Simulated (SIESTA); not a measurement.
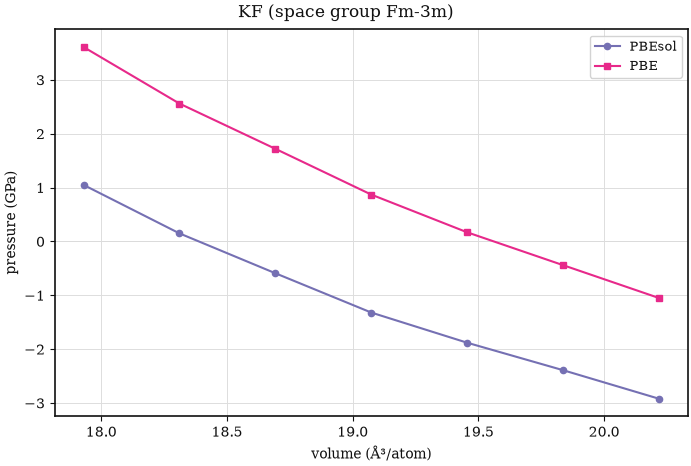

Pressure against volume, with one curve for each functional, for KF (space group Fm-3m).

The fitted equilibrium volumes, smallest first, are PBEsol 18.387, PBE 19.559 Å³/atom. The fitted bulk moduli, smallest first, are PBE 33.3, PBEsol 38.9 GPa. For PBEsol, the pressure falls from 1.05 GPa at volume 17.93 Å³/atom to −2.92 GPa at 20.22 Å³/atom, and changes sign near 18.39 Å³/atom. For PBE, the pressure falls from 3.61 GPa at volume 17.93 Å³/atom to −1.05 GPa at 20.22 Å³/atom, and changes sign near 19.56 Å³/atom.

Calculation (SIESTA 5.4.2): DFT in numerical atomic orbitals with pseudopotentials, no spin polarisation; energies at scaled volumes of the given cell, shape and fractions fixed, counted from the fit's minimum, third-order Birch-Murnaghan fit. All runs: no spin polarisation.

- k mesh: 9×9×9
- occupations: Fermi–Dirac
- smearing width: 0.05 eV
- potentials: PseudoDojo 0.4 standard, converted to PSML, two zetas on semicore shells

Keep in mind: mulliken charges mean little with such far-reaching orbitals.

Wall times with 2 atoms in the input: PBEsol single point (7 runs), 29 to 35 s each; PBE single point (7 runs), 32 to 39 s each; PBEsol equation of state, 3.6 min; PBE equation of state, 4 min. They ran on one thread of Arm Neoverse V2 or Intel Xeon 6975P-C (Granite Rapids). Each time covers all that its run computed. The hosts were shared with other jobs.
